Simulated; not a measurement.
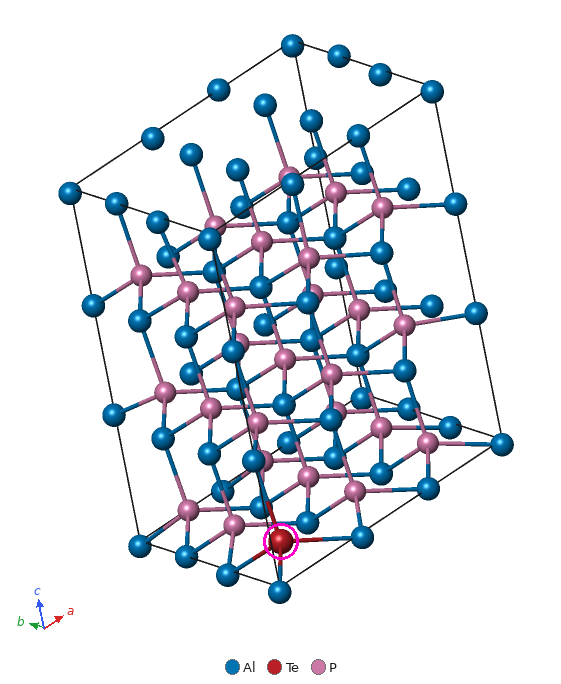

Ball-and-stick drawing of the structure, looking slightly off an axis. The simulation cell is outlined; an atom on or near a face, edge or corner is repeated at each equivalent position.

The box has a = 11.563 Å, b = 11.563 Å, c = 11.563 Å, α = 60.00°, β = 60.00°, γ = 60.00°.

Bonds shown: Al–P up to 2.96 Å, Al–Te up to 3.32 Å (cut-off distances).

The composition is Al₂₇TeP₂₆.

**Which of the Bravais lattices applies?**

Face-centred cubic.

**Describe the circled atom and its bonds.**

It is the only tellurium atom in the cell, bonded to four Al in a tetrahedral arrangement at about 2.6 Å.

**To which atoms is each P bonded?**

Each P has four Al in a tetrahedral arrangement at about 2.3 Å.

**Does the bonding give isolated units, chains, sheets or a framework?**

The bonds build a three-dimensional framework.

The structure was taken from a structure as deposited in the Crystallography Open Database, repeated into a supercell with a point defect put in. The atoms were relaxed in a fixed cell with DFT, PBE, plane-wave PAW, scalar-relativistic.

A run of the calculation behind this (54 atoms in its input) took 2.1 min of wall time on 4 threads of Arm Neoverse V2, with a peak memory of 4.1 GiB. Launch command: `dft run input.yaml --threads 4 --pin off --max-ram 8192MiB --backend cpu --events-out ev --progress --plain --runs-dir out`. The host was shared with other jobs. The program was a development build.
